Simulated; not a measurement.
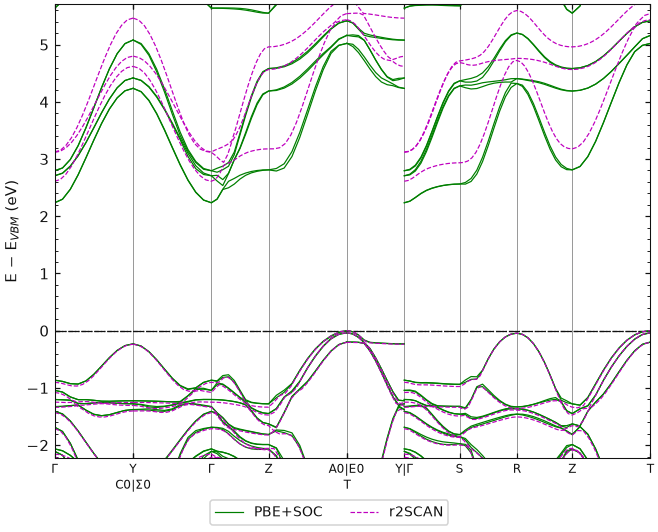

Band structures of KNbO₃, space group Amm2, 5 atoms in the cell, by two methods on the same cell. Each is counted from its own valence-band top.

**How do the methods compare?**

PBE+SOC gives a gap of 2.24 eV along the path and r2SCAN gives a gap of 2.61 eV along the path.

Settings. PBE+SOC: DFT PBE, spin-orbit coupling, plane waves, PAW, 8×8×8 k mesh, 420 eV cutoff. r2SCAN: DFT r2SCAN, scalar-relativistic, plane waves, PAW, no spin polarisation, 8×8×8 k mesh, 500 eV cutoff, Gaussian smearing of 0.02 eV.

Time and hardware: of two timed runs behind this (inputs of 5 atoms), the shorter took 2.9 min of wall time and the longer 3.6 min, on one thread (processor not recorded). The program was a development build.
